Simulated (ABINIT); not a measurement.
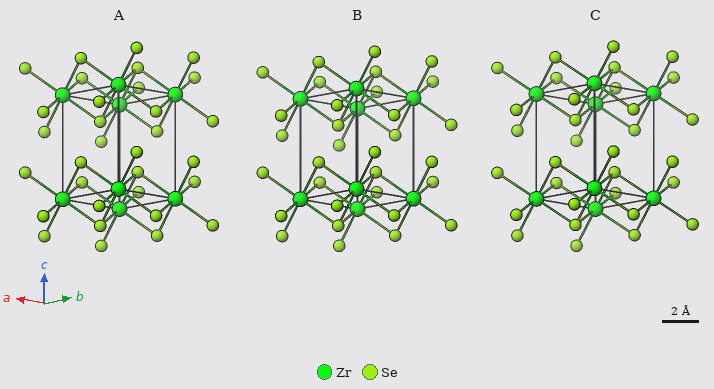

3 geometries from one relaxation of solid ZrSe2 (set up in P-3m1), in shuffled order. A ball-and-stick model of the cell of the calculation, seen from a free direction.

The run lets cell and atoms move.

All numbers below come from Kohn-Sham DFT of a periodic cell, LDA, HGH LDA (ABINIT 10.8.3). Settings: plane-wave cutoff 734.7 eV; k-point mesh 6 × 6 × 4; occupations fermi-dirac; smearing width 0.05 eV; no spin polarisation.

**Order the frames from highest to lowest energy.**

C, A, B. They are steps 0, 6, 12, at +31.6 meV per atom, +4.1 meV per atom relative to the last. After 12 geometry steps the energy has fallen by 31.6 meV per atom. Largest force component: 0.24 eV/Å at the start, under 0.0001 eV/Å at the end. Pressure: −4.21 GPa at the start and 0.00 GPa at the end. The largest moves relative to the cell, 0.094 Å, are those of Se atoms. Zr stays in place. The drawn cell changes as follows: a = b 3.798 → 3.665 Å (−3.5 %), c 6.192 → 5.927 Å (−4.3 %); the volume changes by −10.9 %. Near-neighbour distances that change, for instance: Se–Zr 2.684 → 2.638 Å. Among the angles between lasting bonds that change: Se–Zr–Se 89.9° → 92.0°, Se–Zr–Se 90.1° → 88.0°, Zr–Se–Zr 90.1° → 88.0°. The space group stays P-3m1 (No. 164). The run took 8 min on 1 thread of Arm Neoverse V1, with other jobs on the host, peak memory 0.09 GiB.
